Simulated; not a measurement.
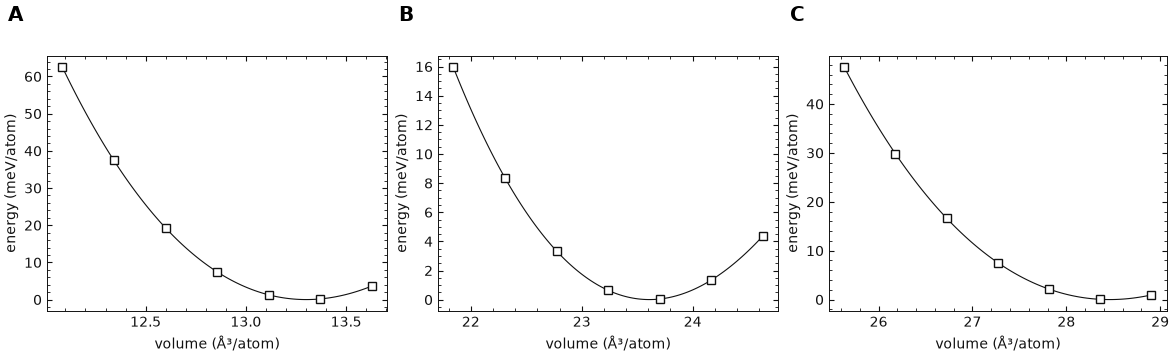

Each panel shows the energy against volume for one of these solids: BaTiO₃, P4mm (No. 99); Mg, P6_3/mmc (No. 194); SnSe, Fm-3m (No. 225).

Computed with an electronic-structure code: plane-wave DFT, no spin polarisation; energies at scaled volumes of the given cell, shape and fractions fixed, counted from the fit's minimum, third-order Birch-Murnaghan fit. Level: revPBE.

Question: Match the panels to the solids.

Answer: A is BaTiO₃ (energy from 0.17 meV/atom to 62.51 meV/atom, V0 13.3 Å³/atom, B0 151 GPa); B is Mg (energy from 0.04 meV/atom to 15.96 meV/atom, V0 23.61 Å³/atom, B0 33.9 GPa); C is SnSe (energy from 0.05 meV/atom to 47.52 meV/atom, V0 28.46 Å³/atom, B0 45 GPa).

For BaTiO₃, limits of the calculation: the functional was run on potentials made for another functional; the atomic fractions, and in a volume scan the shape, are frozen while scaling, which makes layered, chain and framework solids too stiff.

For Mg, limits of the calculation: the functional was run on potentials made for another functional; the atomic fractions, and in a volume scan the shape, are frozen while scaling, which makes layered, chain and framework solids too stiff.

For SnSe, limits of the calculation: the functional was run on potentials made for another functional.

Run times: 3 timed runs behind this (revPBE equation of state; inputs of 2 to 5 atoms) took 5.1 to 46 s of wall time each, on 2 threads of Arm Neoverse N1 or Arm Neoverse V2. The hosts were shared, and the program was a development build.
